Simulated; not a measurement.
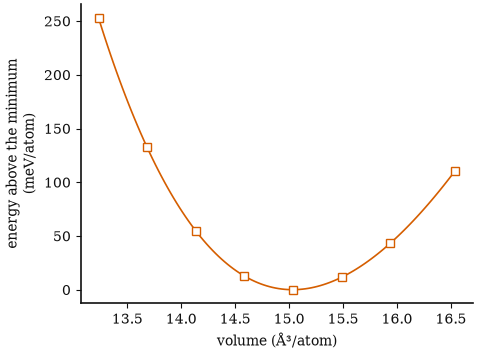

Plotted: energy above the minimum against volume.

Computed with an electronic-structure code: third-order Birch-Murnaghan fit to density functional energies at scaled volumes of the given relaxed cell, shape and atoms relaxed at each volume (as far as symmetry leaves them free); energies count from the fitted minimum; plane waves with PAW datasets, Γ-centred k mesh. Level: PBEsol, no spin polarisation.

Q: For which of these solids was it computed?
A. Pt, Fm-3m (No. 225)
B. Ge, I4_1/amd (No. 141)
C. Zr₂N, P4_2/mnm (No. 136)

A: A, Pt: energy above the minimum from 0.0 meV/atom to 253.1 meV/atom, V0 15.03 Å³/atom, B0 287 GPa. The others give: Ge, energy above the minimum from 0.0 meV/atom to 18.5 meV/atom, V0 18.35 Å³/atom, B0 80.3 GPa; Zr₂N, energy above the minimum from −0.1 meV/atom to 162.6 meV/atom, V0 15.73 Å³/atom, B0 186 GPa.

Run times: 21 of the runs behind this took 1.6 to 90 s of wall time each (median 33 s), on 1 to 2 threads of Arm Neoverse V1 or Arm Neoverse V2. The hosts were shared with other jobs. The program was a development build.
